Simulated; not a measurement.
Run report: LuVO4, band-structure calculation (part 2 of 2)

LuVO4 (I4₁/amd, 12 atoms in the cell); DFT, r2SCANh, plane waves, PAW, no spin polarisation; cutoff 500 eV, 4×4×4 k-mesh, fixed occupations. The structure derives from an entry of the Crystallography Open Database. The geometry comes from this level: r2SCAN.

Geometry of the input (Å; fractional positions):
```
-3.5080  3.5080  3.1072
3.5080  -3.5080  3.1072
3.5080  3.5080  -3.1072
Lu 0.7500  0.2500  0.5000
Lu 0.0000  0.0000  0.0000
V  0.5000  0.5000  0.0000
V  0.2500  0.7500  0.5000
O  0.5114  0.3245  0.1869
O  0.0745  0.3876  0.3131
O  0.1376  0.3245  0.8131
O  0.0745  0.7614  0.6869
O  0.2386  0.9255  0.3131
O  0.6755  0.4886  0.8131
O  0.6124  0.9255  0.6869
O  0.6755  0.8624  0.1869
```

```
hybrid outer 2: dexx = +1.303e-7 eV, tail = 5.40e-9 eV, Δε = 8.23e-4 eV (about 2.04e-5 eV left of the loop's levels), ΔF = 5.46e-3 eV/Å (tail 4.75e-4)
NSCF: frozen V_eff on 7 k-points
hybrid SCF converged: 2 outer / 12 inner (+6 warm-up), last move |dexx| = 1.30e-7 eV, tail = 5.40e-9 eV
Stability not checked: this state was not tested for a lower state beside it, because the functional holds exact exchange (a hybrid, or Hartree-Fock), whose exchange loop this test does not read (fock_operator; see scf.lower_state_search)
Free energy (F): -39881.480872 eV
Frozen-core exchange: fock
Harris-Foulkes:  -39881.480872 eV  (|F-HF|=1.39e-9)
Internal energy: -39881.480872 eV  (E = F + TS)
E sigma→0 (E₀):  -39881.480872 eV
Fermi energy:    6.974659 eV
--- Per-component energies (eV) ---
  E_band       = -858.783837
  E_kinetic    = 2919.929101
  E_local      = -20056.687721  (includes V_loc(G=0)·N_el)
  E_nonlocal   = 1403.438603
  E_hartree    = 8320.085600
  E_xc         = -1155.486754
  E_vxc        = -1628.039545  (∫ρ·V_xc dr)
  E_exx        = -205.054757  (= α·E_x^exact, valence–valence)
  E_paw        = -18177.715134  (= ΣΔE_a)
  E_vpaw       = 175.670395  (= ΣTr[D̂ρ^β])
  E_aug_tail   = 0.008734  (compensation charges beyond the density's cutoff)
  E_vtau       = 96.836517  (kinetic-family band-sum trace: ∫τ·v_τ [+ j·A + Jᵃ·Aᵃ] dr)
  E_ewald      = -12931.693989
  E_core_change = 1.695441  (= ΣΔE_core)
  E_smearing   = -0.000000  (= −TS)
  E_closure    = 0.000005  (closes the sum)
  Σ components = -39881.480872   (vs F -39881.480872, Δ=7.28e-12)
--- Forces (eV/Å), atoms counted from 1 ---
  atom   1  Lu     0.00000000    -0.00000000     0.00000000
  atom   2  Lu     0.00000000    -0.00000000     0.00000000
  atom   3  V      0.00000000     0.00000000     0.00000000
  atom   4  V      0.00000000     0.00000000     0.00000000
  atom   5  O      0.00000000    -0.26763300     0.20320326
  atom   6  O      0.26763300    -0.00000000     0.20320326
  atom   7  O      0.00000000     0.26763300     0.20320326
  atom   8  O     -0.26763300     0.00000000     0.20320326
  atom   9  O     -0.00000000     0.26763300    -0.20320326
  atom  10  O      0.26763300     0.00000000    -0.20320326
  atom  11  O      0.00000000    -0.26763300    -0.20320326
  atom  12  O     -0.26763300    -0.00000000    -0.20320326
  max |Σ_I F_I| component: 5.55e-17 eV/Å
--- Stress (GPa, compression-positive) ---
       -1.434513      -0.000000      -0.000000
       -0.000000      -1.434513      -0.000000
       -0.000000      -0.000000      -1.780116
  P = ⅓ Tr σ = -1.5497 GPa (-15.497 kbar)
--- Band table (eV; the first three rows and the last of 13) ---
  k-point 0: bands = ["-60.6650", "-60.6644", "-48.1858", "-48.1790", "-33.0897", "-33.0894", "-32.9038", "-32.9038", "-32.8979", "-32.8979", "-18.0330", "-18.0330", "-17.9574", "-17.9089", "-17.8100", "-17.8100", "-11.5782", "-10.7148", "-10.4375", "-10.3867", "-10.3867", "-10.2620", "-10.2579", "-10.2579", "2.1935", "2.8917", "3.0510", "3.1026", "3.2700", "3.2700", "3.6424", "3.8431", "3.8431", "3.8824", "3.8824", "4.1316", "4.1931", "4.5962", "4.5962", "4.5997", "4.5997", "4.6105", "4.6344", "4.6705", "4.6767", "4.6848", "4.8292", "4.8292", "4.8983", "4.9621", "4.9621", "5.1145", "5.2422", "5.5482", "5.5482", "5.5708", "6.5474", "6.6484", "6.6484", "6.6882", "6.6882", "6.9747", "11.1607", "11.8103", "12.1313", "12.1817", "12.4427", "13.6416", "13.7255"]
  k-point 1: bands = ["-60.6649", "-60.6645", "-48.1848", "-48.1800", "-33.0897", "-33.0895", "-32.9029", "-32.9029", "-32.8988", "-32.8988", "-18.0451", "-18.0044", "-17.9557", "-17.9052", "-17.8474", "-17.8023", "-11.3956", "-10.7047", "-10.5268", "-10.4349", "-10.4255", "-10.4126", "-10.2509", "-10.1499", "2.3915", "2.9094", "3.0108", "3.0868", "3.2242", "3.4201", "3.5473", "3.6589", "3.7201", "3.9315", "3.9504", "4.2447", "4.2727", "4.5505", "4.5589", "4.5593", "4.5703", "4.6314", "4.6532", "4.6627", "4.6699", "4.7039", "4.7086", "4.7930", "4.9848", "4.9858", "5.1183", "5.1183", "5.4510", "5.6345", "5.7186", "5.7650", "6.3365", "6.3711", "6.4625", "6.5214", "6.6919", "6.8639", "11.4242", "11.8395", "12.0605", "12.2088", "12.5810", "13.4339", "13.4461"]
  k-point 2: bands = ["-60.6647", "-60.6647", "-48.1824", "-48.1824", "-33.0897", "-33.0897", "-32.9008", "-32.9008", "-32.9008", "-32.9008", "-18.0208", "-18.0208", "-17.9302", "-17.9302", "-17.8328", "-17.8328", "-10.9632", "-10.9632", "-10.5284", "-10.5284", "-10.5237", "-10.5237", "-10.1444", "-10.1444", "2.8796", "2.8796", "2.9468", "2.9468", "3.1481", "3.1481", "3.5813", "3.5813", "3.9385", "3.9385", "4.2545", "4.2545", "4.3077", "4.3077", "4.5151", "4.5151", "4.5393", "4.5393", "4.6336", "4.6336", "4.6894", "4.6894", "4.8377", "4.8377", "4.9832", "4.9832", "5.2323", "5.2323", "5.6248", "5.6248", "5.9536", "5.9536", "6.1944", "6.1944", "6.2385", "6.2385", "6.6864", "6.6864", "11.8713", "11.8713", "12.0400", "12.0400", "13.0068", "13.0068", "13.2207"]
  k-point 12: bands = ["-60.6647", "-60.6647", "-48.1824", "-48.1824", "-33.0896", "-33.0896", "-32.9046", "-32.9046", "-32.8972", "-32.8972", "-18.0459", "-18.0459", "-17.9350", "-17.9350", "-17.7986", "-17.7986", "-11.1246", "-11.1246", "-10.3835", "-10.3835", "-10.3392", "-10.3392", "-10.3082", "-10.3082", "2.8320", "2.8320", "3.0450", "3.0450", "3.0542", "3.0542", "3.9414", "3.9414", "4.1187", "4.1187", "4.1479", "4.1479", "4.5077", "4.5077", "4.5593", "4.5593", "4.5760", "4.5760", "4.6923", "4.6923", "4.7767", "4.7767", "4.7854", "4.7854", "4.8948", "4.8948", "4.9657", "4.9657", "5.1298", "5.1298", "5.8273", "5.8273", "6.1230", "6.1230", "6.3110", "6.3110", "6.4561", "6.4561", "11.9245", "11.9245", "12.2142", "12.2142", "13.0446", "13.0446", "13.4713"]
```

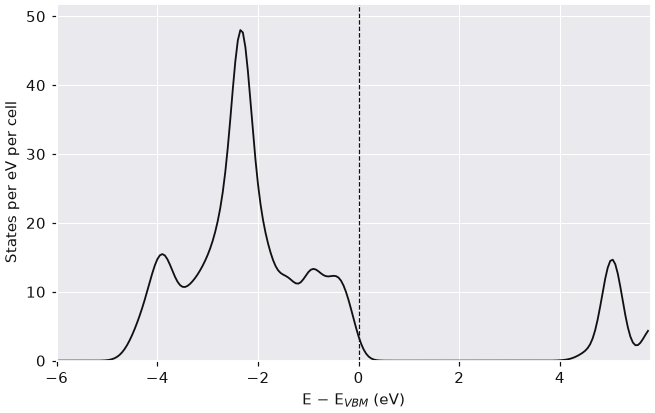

**Figure 1.** Density of states (the curve is built from the levels of the k mesh with Gaussians 0.4 eV wide, which also blur the band edges), with energies from the valence-band top. There is a gap of 4.19 eV on the k-point mesh. Small ripples come from the finite k-point mesh.

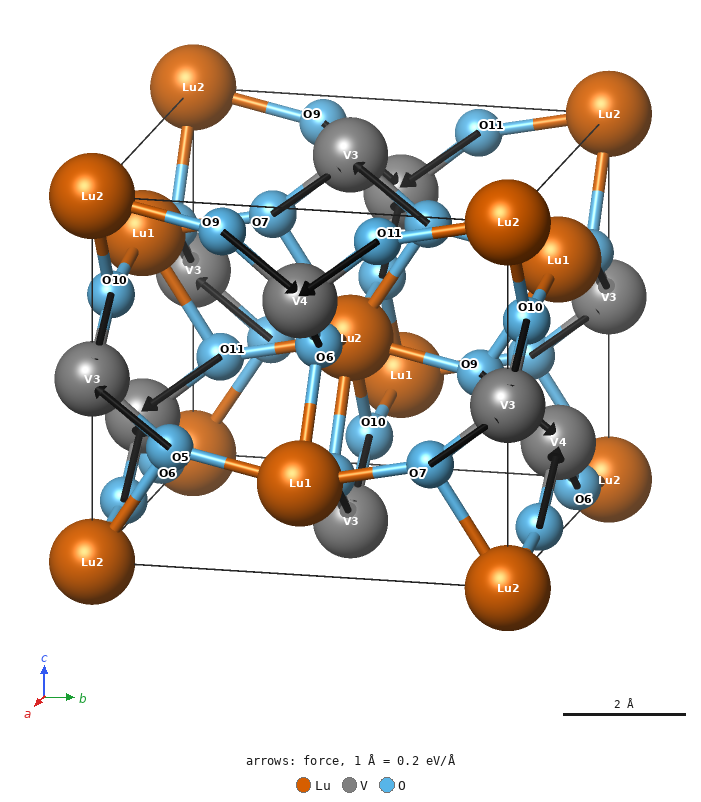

**Figure 2.** Forces on the atoms as black arrows (ball-and-stick view of the cell 2 times as large as that of the calculation, set on its symmetry axes, seen slightly off an axis; atoms are numbered from 1 in the order of the input). The largest act on all 8 O atoms (0.34 eV/Å). The geometry is not a stationary point of this energy.

Cost: the r2SCANh single point behind this (12 atoms in its input) took 3.9 min (wall time) on 4 threads of Arm Neoverse V2, with a peak memory of 4.7 GiB. The command was `dft run input.yaml --threads 4 --pin off --max-ram 7372MiB --backend cpu --events-out ev --progress --plain --runs-dir out`. The host was shared, and the program was a development build.
